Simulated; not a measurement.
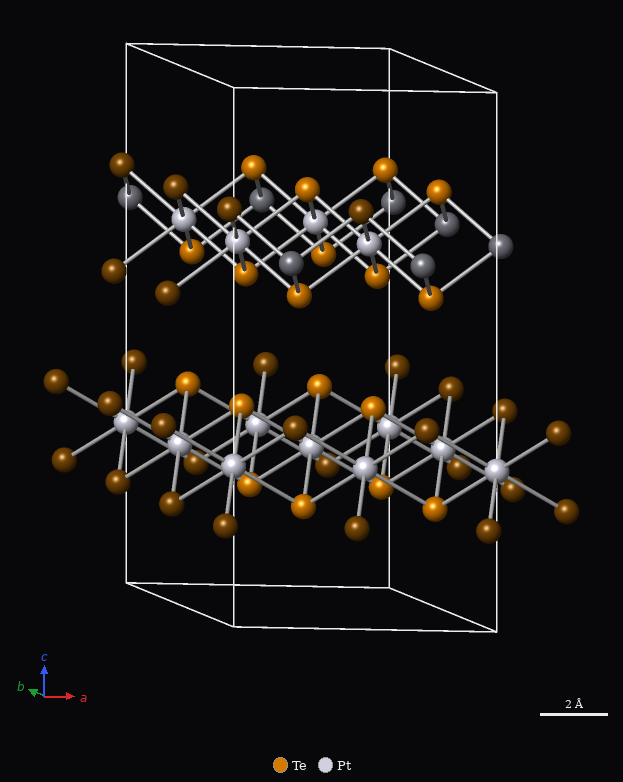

Figure 1. The structure (ball-and-stick view of the 2 × 2 repeat of the cell, with the vacuum cut short, seen slightly off an axis; neighbours outside the cell are drawn fainter). Near neighbours in the crystal (not all of them lie inside the picture): Te has 3 Pt at 2.69 Å; Pt has 6 Te at 2.69 Å.

Single-point calculation, with input and output: PtTe₂

The run: single-point calculation of PtTe₂ (slab, 6 atoms in the cell). Method and program: DFT, PBE, dispersion d3bj, plane waves, PAW, PAW set soft_1, no spin polarisation.

The structure derives from an entry of the Crystallography Open Database. Some settings of this run were made unusual or wrong on purpose.

## What the program printed
```
Engine: dft, aarch64-unknown-linux-gnu
Pseudopotentials: kind: paw
Pseudopotential: Te, paw, valence charge 16, recommended cutoff 420 eV (normal), [file]
Pseudopotential: Pt, paw, valence charge 18, recommended cutoff 420 eV (normal), [file]
Functional definition: PBE
  parameter kappa = 0.804
  parameter beta = 0.06672455060314922
  exchange = pbe_x(kappa = kappa, mu = beta*pi^2/3)
  correlation = pbe_c(beta = beta)
Crystal: 6 atoms, lattice volume = 316.313 Å³
Basis set: ecut = 420 eV, 6269 PW (Γ), exchange–correlation on 54×54×320 points (8 copies of the dense FFT grid, shifted against one another)
Bands: 60, of which v1, the nominal top of the filled ones, is band 50 counted from 1 (49 counted from 0)
Symmetry: 2 space group operations
Space group: Cm (ITA 8), of the structure as read, at distance tolerance 6.8e-5 Å
k-points: 25 of 81 (time reversal used)
Non-local potential: Te, projectors of the file, l = 0: 2, l = 1: 2, l = 2: 2, l = 3: 1
Non-local potential: Pt, projectors of the file, l = 0: 3, l = 1: 2, l = 2: 2, l = 3: 1
PAW form: soft (Blöchl's): semilocal exchange-correlation on the pseudo side does not see the compensation charge
PAW one-centre angular grid: Te, 590 points (default); XC on 64 Gauss nodes
PAW one-centre angular grid: Pt, 590 points (default); XC on 64 Gauss nodes
Initial density: superposition of atomic densities (neutral atoms: chi_scale 0, normalization atom)
Initial wavefunctions: pseudopotential atomic-orbital guess
Functional: x = pbe(κ = 0.804, μ = 0.2195149727645171), c = pbe(β = 0.06672455060314922)
SCF iter   1: F=—  HF=-52975.019128 eV  |F-HF|=—  |Δ(HF+E_count)|=         —  Δρ=4.00e-2  dr2=4.70e0  ethr=3.10e-3  p=0.000 e·Å  D=2.82e-6 V/Å  ΔV_dip=-0.00 eV  dr2_dipole=1.09e-5  V_vac-E_F(+/−)=4.91/4.91 eV  ⟨swp⟩=6.0  Hψ=4897  notcnv=0  defer=183
efield: sawtooth ramp at fractional position 0.8791 (placed from the atoms, in the widest stretch of the axis that holds none; the zero of the levels goes with the place), width 0.0400; the density the first Hamiltonian is built on has a dipole p = 0.000 e·Å; the dipole correction subtracts the counter field D = 2.82e-6 V/Å, which shifts the + side's vacuum level by -0.00 eV against the − side's; the planar-averaged density in the ramp window peaks in size at 4.4e-6 e/Å³
preconditioner: auto → Resta (q_TF=auto, 2.252 Å⁻¹)  ε∞=3.7  [insulator: Δε(μ)=0.725 eV  Ē_g=8.463 eV  n_scr=70 (ndim 8)  ℏωp=13.8 eV  f_vac=0.460  ε∞_Penn≈3.7  vacuum switching on, ρ_ref=5.2e-3 e/Å³]
SCF iter   2: F=—  HF=-52974.407984 eV  |F-HF|=—  |Δ(HF+E_count)|=   6.11e-1  Δρ=1.61e-2  dr2=1.60e0  ethr=3.10e-3  p=0.001 e·Å  D=5.25e-4 V/Å  ΔV_dip=-0.01 eV  dr2_dipole=3.23e-5  V_vac-E_F(+/−)=4.94/4.96 eV  ⟨swp⟩=3.0  Hψ=3084  notcnv=0  defer=195  κ⁻¹=1.0e0(r=1)
density mixer auto → broyden: gapped, with many states about μ (density of states about μ 0.53 of a free-electron gas's, 70 screened modes)
SCF iter   3: F=—  HF=-52974.170936 eV  |F-HF|=—  |Δ(HF+E_count)|=   2.37e-1  Δρ=9.25e-3  dr2=1.94e-1  ethr=1.60e-3  p=-0.000 e·Å  D=-2.25e-5 V/Å  ΔV_dip=0.00 eV  dr2_dipole=2.39e-5  V_vac-E_F(+/−)=4.80/4.80 eV  ⟨swp⟩=2.1  Hψ=1965  notcnv=0  defer=183  κ⁻¹=1.0e-2(r=2)
SCF iter   4: F=—  HF=-52974.145233 eV  |F-HF|=—  |Δ(HF+E_count)|=   2.57e-2  Δρ=1.20e-3  dr2=1.11e-2  ethr=1.94e-4  p=0.003 e·Å  D=1.65e-3 V/Å  ΔV_dip=-0.04 eV  dr2_dipole=3.95e-4  V_vac-E_F(+/−)=4.61/4.64 eV  ⟨swp⟩=2.6  Hψ=1979  notcnv=0  defer=200  κ⁻¹=6.0e-4(r=3)
SCF iter   5: F=—  HF=-52974.145134 eV  |F-HF|=—  |Δ(HF+E_count)|=   9.87e-5  Δρ=7.92e-4  dr2=4.15e-3  ethr=1.11e-5  p=-0.001 e·Å  D=-5.81e-4 V/Å  ΔV_dip=0.01 eV  dr2_dipole=2.82e-4  V_vac-E_F(+/−)=4.61/4.60 eV  ⟨swp⟩=2.5  Hψ=1942  notcnv=0  defer=200  κ⁻¹=1.9e-4(r=4)
SCF iter   6: F=—  HF=-52974.146092 eV  |F-HF|=—  |Δ(HF+E_count)|=   9.58e-4  Δρ=3.41e-4  dr2=1.18e-3  ethr=4.15e-6  p=0.002 e·Å  D=1.13e-3 V/Å  ΔV_dip=-0.03 eV  dr2_dipole=1.28e-4  V_vac-E_F(+/−)=4.59/4.61 eV  ⟨swp⟩=2.1  Hψ=1961  notcnv=0  defer=200  κ⁻¹=7.4e-5(r=5)
SCF iter   7: F=—  HF=-52974.146133 eV  |F-HF|=—  |Δ(HF+E_count)|=   4.03e-5  Δρ=2.33e-4  dr2=3.18e-4  ethr=1.18e-6  p=0.000 e·Å  D=2.18e-5 V/Å  ΔV_dip=-0.00 eV  dr2_dipole=4.85e-5  V_vac-E_F(+/−)=4.59/4.59 eV  ⟨swp⟩=2.0  Hψ=1519  notcnv=0  defer=200  κ⁻¹=2.6e-5(r=6)
SCF iter   8: F=—  HF=-52974.146230 eV  |F-HF|=—  |Δ(HF+E_count)|=   9.73e-5  Δρ=1.73e-4  dr2=8.65e-5  ethr=3.18e-7  p=0.001 e·Å  D=5.75e-4 V/Å  ΔV_dip=-0.01 eV  dr2_dipole=4.32e-6  V_vac-E_F(+/−)=4.58/4.59 eV  ⟨swp⟩=2.0  Hψ=1793  notcnv=0  defer=155  κ⁻¹=7.9e-6(r=7)
SCF iter   9: F=—  HF=-52974.146352 eV  |F-HF|=—  |Δ(HF+E_count)|=   1.22e-4  Δρ=4.48e-5  dr2=7.25e-6  ethr=8.65e-8  p=0.001 e·Å  D=4.48e-4 V/Å  ΔV_dip=-0.01 eV  dr2_dipole=6.40e-9  V_vac-E_F(+/−)=4.58/4.59 eV  ⟨swp⟩=2.0  Hψ=2020  notcnv=0  defer=150  κ⁻¹=1.5e-7(r=8)
SCF iter  10: F=—  HF=-52974.146359 eV  |F-HF|=—  |Δ(HF+E_count)|=   6.46e-6  Δρ=1.19e-5  dr2=6.69e-7  ethr=7.25e-9  p=0.001 e·Å  D=4.52e-4 V/Å  ΔV_dip=-0.01 eV  dr2_dipole=1.40e-8  V_vac-E_F(+/−)=4.58/4.59 eV  ⟨swp⟩=2.2  Hψ=1956  notcnv=0  defer=150  κ⁻¹=8.8e-7(r=8)
SCF iter  11: F=—  HF=-52974.146359 eV  |F-HF|=—  |Δ(HF+E_count)|=   5.51e-7  Δρ=5.82e-6  dr2=1.46e-7  ethr=6.69e-10  p=0.001 e·Å  D=4.49e-4 V/Å  ΔV_dip=-0.01 eV  dr2_dipole=1.95e-9  V_vac-E_F(+/−)=4.58/4.59 eV  ⟨swp⟩=2.0  Hψ=1911  notcnv=0  defer=150  κ⁻¹=1.8e-6(r=8)
SCF iter  12: F=-52974.146360 eV  HF=-52974.146359 eV  |F-HF|=7.95e-8  |Δ(HF+E_count)|=   1.01e-7  Δρ=3.57e-6  dr2=4.32e-8  ethr=1.00e-10  p=0.001 e·Å  D=4.46e-4 V/Å  ΔV_dip=-0.01 eV  dr2_dipole=3.03e-12  V_vac-E_F(+/−)=4.58/4.59 eV  ⟨swp⟩=19.1  Hψ=8908  notcnv=0
SCF 1 converged in 12 iterations: F = -52974.146360 eV  dr2 = 4.32e-8
  greatest PAW one-centre occupation: 1.000 electrons in one spin orbital (limit 2), on the Pt atom at site 1 (counted from 0), in its partial waves of l = 0
```

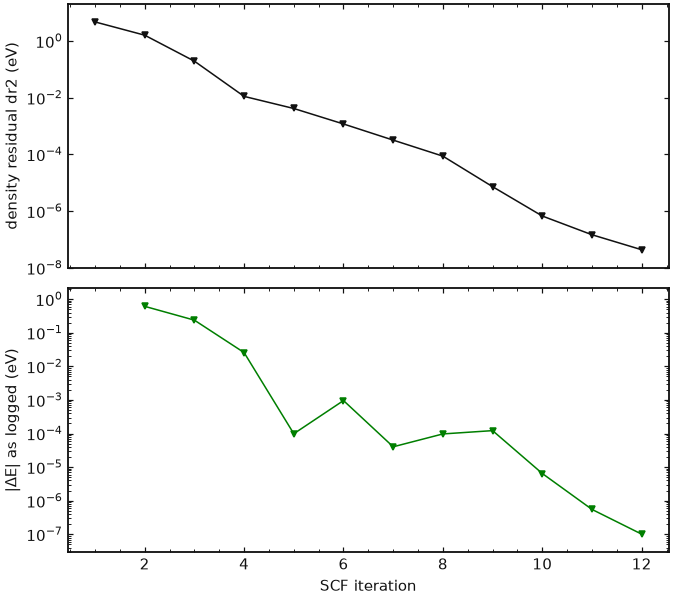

Figure 2. Convergence of the self-consistent field: density residual dr2 and size of the energy change against the SCF iteration. The residual falls at every step.

```
SCF converged after 12 iterations
Stability not checked: this state was not tested for a lower state beside it, because the mixer in use, unlike msr1, does not test its closes by its own steps (another_mixer; see scf.mixing.algorithm and scf.lower_state_search)
Free energy (F): -52974.146360 eV
Harris-Foulkes:  -52974.146359 eV  (|F-HF|=7.95e-8)
Internal energy: -52974.146360 eV  (E = F + TS)
E sigma→0 (E₀):  -52974.146360 eV
Fermi energy:    3.789100 eV
Dipole field:    D = 0.000444 V/Å  (p = 0.000777 e·Å, saw-weighted, corrected)
Work function:   Φ+ = 4.5762 eV   Φ− = 4.5865 eV
Levels:          The Fermi level and band energies are counted from a zero that moves with the ramp; work functions are not
--- Per-component energies (eV) ---
  E_band       = -2352.090070
  E_kinetic    = 1882.656587
  E_local      = -69946.909536  (includes V_loc(G=0)·N_el)
  E_nonlocal   = 668.879365
  E_hartree    = 34106.378800
  E_xc         = -954.705495
  E_vxc        = -950.615236  (∫ρ·V_xc dr)
  E_paw        = -37652.473970  (= ΣΔE_a)
  E_vpaw       = -2218.874380  (= ΣTr[D̂ρ^β])
  E_aug_tail   = 0.002502  (compensation charges beyond the density's cutoff)
  E_efield     = 0.000000  (sawtooth field / dipole correction)
  E_vefield    = 0.000000  (∫n·V_field dr)
  E_ewald      = 18924.396880
  E_disp       = -2.371493  (pairwise vdW)
  E_smearing   = -0.000000  (= −TS)
  E_closure    = 0.000000  (closes the sum)
  Σ components = -52974.146360   (vs F -52974.146360, Δ=0.00e0)
--- Forces (eV/Å), atoms counted from 1 ---
  atom   1  Te     0.00000000    -0.02694597    -0.00170155
  atom   2  Pt    -0.00000000     0.02343327     0.06187639
  atom   3  Te     0.00000000    -0.05510801     0.04949753
  atom   4  Te    -0.00000000     0.05597014    -0.05490593
  atom   5  Pt     0.00000000    -0.01362673    -0.05309320
  atom   6  Te    -0.00000000     0.01628430    -0.00168311
  max |Σ_I F_I| component: 9.87e-6 eV/Å
--- Band table (eV; the first three rows and the last of 25) ---
  k-point 0: bands = ["-95.2365", "-95.2309", "-49.3946", "-49.3913", "-49.3890", "-49.3854", "-49.3566", "-49.3510", "-33.2747", "-33.2735", "-33.2671", "-33.2659", "-33.2571", "-33.2568", "-33.2498", "-33.2495", "-33.2491", "-33.2480", "-33.2411", "-33.2407", "-33.2381", "-33.2299", "-33.2246", "-33.2233", "-33.2165", "-33.2151", "-33.2128", "-33.2044", "-9.2912", "-9.2391", "-7.3864", "-7.2580", "-1.7332", "-1.4445", "-1.4411", "-1.4367", "-1.4340", "-1.4059", "0.2738", "0.2752", "0.2802", "0.2815", "1.4482", "1.7737", "2.5397", "3.4587", "3.6697", "3.6840", "3.7090", "3.7135", "6.0044", "6.0231", "6.0485", "6.0716", "7.4882", "7.6838", "7.9030", "8.2216", "8.4755", "9.3308"]
  k-point 1: bands = ["-95.2365", "-95.2309", "-49.3950", "-49.3914", "-49.3891", "-49.3858", "-49.3566", "-49.3510", "-33.2743", "-33.2735", "-33.2671", "-33.2654", "-33.2572", "-33.2564", "-33.2497", "-33.2492", "-33.2490", "-33.2479", "-33.2410", "-33.2406", "-33.2379", "-33.2297", "-33.2248", "-33.2233", "-33.2165", "-33.2154", "-33.2125", "-33.2041", "-9.1557", "-9.1032", "-7.3725", "-7.2523", "-1.6350", "-1.4790", "-1.4683", "-1.3778", "-1.3728", "-1.2835", "0.1525", "0.1591", "0.2159", "0.2242", "1.2919", "1.5087", "2.6795", "3.2027", "3.2603", "3.5484", "3.6006", "3.7486", "5.1496", "5.2454", "5.8031", "5.8924", "7.7992", "8.0017", "8.5016", "8.6872", "8.8289", "9.3127"]
  k-point 2: bands = ["-95.2364", "-95.2309", "-49.3962", "-49.3917", "-49.3894", "-49.3870", "-49.3565", "-49.3509", "-33.2734", "-33.2731", "-33.2671", "-33.2642", "-33.2573", "-33.2553", "-33.2496", "-33.2494", "-33.2480", "-33.2475", "-33.2407", "-33.2405", "-33.2374", "-33.2292", "-33.2253", "-33.2234", "-33.2165", "-33.2159", "-33.2118", "-33.2033", "-8.7726", "-8.7196", "-7.3437", "-7.2455", "-1.6161", "-1.5042", "-1.2389", "-1.2293", "-1.2226", "-1.0078", "-0.3525", "-0.3332", "0.1365", "0.1463", "0.9006", "0.9915", "2.3887", "2.6539", "3.0391", "3.0982", "3.1567", "3.4558", "4.2663", "4.7224", "5.5925", "5.7148", "7.7419", "7.9368", "8.3350", "8.5045", "9.5269", "9.6756"]
  k-point 24: bands = ["-95.2364", "-95.2309", "-49.3960", "-49.3943", "-49.3920", "-49.3868", "-49.3563", "-49.3507", "-33.2742", "-33.2705", "-33.2652", "-33.2642", "-33.2563", "-33.2542", "-33.2498", "-33.2491", "-33.2480", "-33.2461", "-33.2414", "-33.2402", "-33.2367", "-33.2284", "-33.2247", "-33.2242", "-33.2174", "-33.2152", "-33.2104", "-33.2023", "-7.9600", "-7.9002", "-7.3290", "-7.2577", "-1.7357", "-1.7041", "-1.4348", "-1.3315", "-0.9210", "-0.8783", "-0.4345", "-0.3111", "-0.3051", "-0.2187", "0.7380", "0.7506", "1.5000", "1.5733", "1.6269", "1.8896", "2.7550", "3.0003", "4.2141", "4.5277", "5.1218", "5.4699", "8.0447", "8.2731", "8.7385", "9.2934", "9.8400", "10.5377"]
```

This output came from the following input.

## Input
```yaml
crystal:
  lattice:
    - [3.9734935795, 0.0, 0.0]
    - [-1.9867467898, 3.4411463816, 0.0]
    - [0.0, 0.0, 23.1334678595]
  atoms:
    - { symbol: Te, position: [0.6666666667, 0.3333333333, 0.1945233645] }
    - { symbol: Pt, position: [0.0, 0.0, 0.2554034268] }
    - { symbol: Te, position: [0.3333333333, 0.6666666667, 0.3162834891] }
    - { symbol: Te, position: [0.5, 1.0, 0.481844486] }
    - { symbol: Pt, position: [1.1666666667, 1.3333333333, 0.5427245483] }
    - { symbol: Te, position: [0.8333333333, 0.6666666667, 0.6036046106] }
basis:
  ecutwfc: 420
kpoints:
  mp_grid: { grid: [9, 9, 1] }
hamiltonian:
  xc: pbe
  pseudopotentials: { kind: paw, paw: { folder: soft_1 } }
  dispersion: d3bj
scf:
  occupations: { method: fixed }
  max_iter: 80
output:
  forces: true
  eigenvalues: true
efield:
  axis: 3
  dipole_correction: true
  ramp_width: 0.04
```

Run as:
```bash
dft run input.yaml --threads 2 --pin off --max-ram 6144MiB --backend cpu --events-out ev --progress --plain --runs-dir out
```

## What the run reported

| quantity | value |
| --- | --- |
| outcome | converged |
| electrons treated | 100 |
| free energy | −52974.1464 eV |
| Fermi energy | 3.789 eV |
| gap on the k-point mesh | 0.43 eV |
| largest force (length of the vector) | 0.078 eV/Å |
| hardware | 2 threads of Arm Neoverse N1, 98 GiB of memory available, shared host |
| wall time | 50 s (CPU time 1.7 min) |
| peak memory | 0.71 GiB |

## Remarks

The input was spoiled on purpose: fixed occupations whatever the gap (`scf.occupations`). It hardly changed the energy here: the run converged to that of the sound run within 1 meV per atom.
